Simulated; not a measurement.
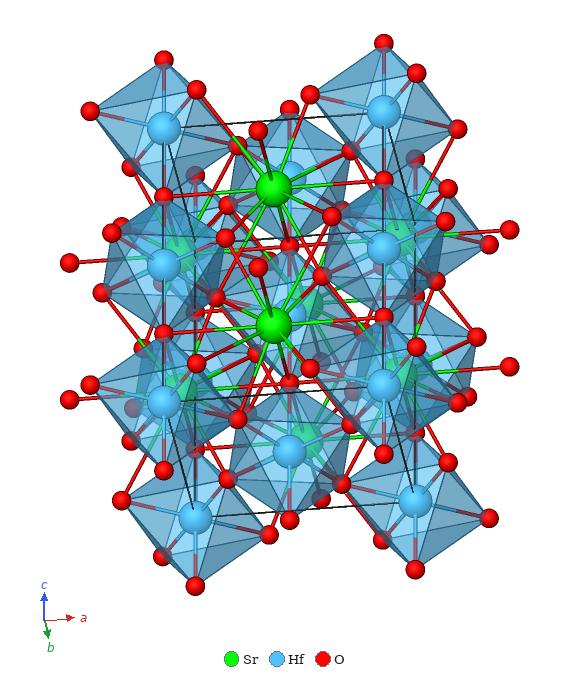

The image is a polyhedral drawing of a crystal, viewed from a general direction. The wireframe shows the conventional unit cell. A few atoms beyond the faces are included. Cell: a = 5.715 Å, b = 5.715 Å, c = 8.271 Å, α = 90.00°, β = 90.00°, γ = 90.00°.

- Composition: SrHfO$_{3}$.
- The structure has I4/mcm (No. 140) symmetry and a body-centred tetragonal lattice.
- The cell holds 20 atoms (4 Sr, 4 Hf, 12 O), Z = 4.
- Numbers of contacts at bonding distance: Sr 12, Hf 6 and O 6.

The model was built from a structure listed in the Materials Project. The final geometry of a relaxation with the program, DFT PBEsol, scalar-relativistic, plane waves, PAW is shown.

The PBEsol cell relaxation behind this (10 atoms in its input) took 27 s of wall time on 8 threads of Arm Neoverse N1, with a peak memory of 0.83 GiB. The host was shared, and the program was a development build.
